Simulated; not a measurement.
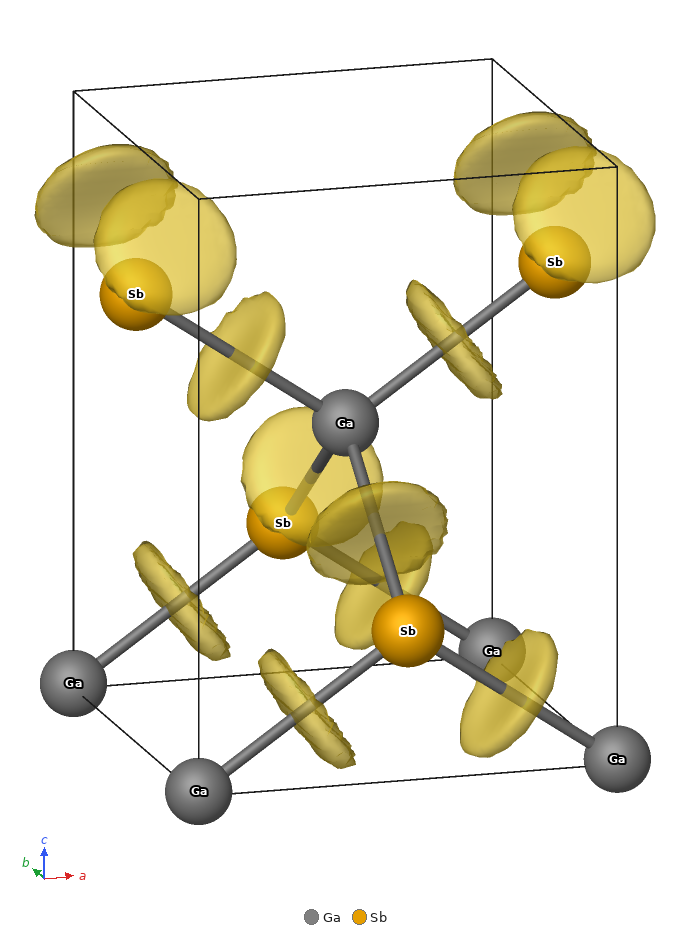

GaSb. Isosurface of the ELF at 0.65 (yellow), seen at an oblique angle. Only the valence region is drawn (cores and ρ < 0.01 e/Å³ removed). Sticks mark near contacts.

Space group Imm2; changed on purpose from its base cell (all Ga atoms moved -0.050 Å, as atom 1 along Cartesian [0 0 1]); not relaxed (largest force 0.4 eV/Å).

These are results of DFT r2SCAN, scalar-relativistic, plane waves, PAW, not measurements.

### Where are the electrons localised?

The surface consists of eight regions between bonded Ga–Sb atoms (shared pairs), counted in one cell of 4 atoms. Any copies at cell faces, edges or corners count once. Along the contacts the grid gives the following. Ga–Sb (2.62 Å): the ELF peaks at about 0.75 between the atoms. Ga–Sb (2.68 Å): the ELF peaks at about 0.75 between the atoms.

Cost: the r2SCAN single point behind this (2 atoms in its input) needed 39 s of wall time on one thread of Intel Xeon at 2.7 GHz, with a peak memory of 0.63 GiB. The host was shared, so the time is rough. The program was a development build.
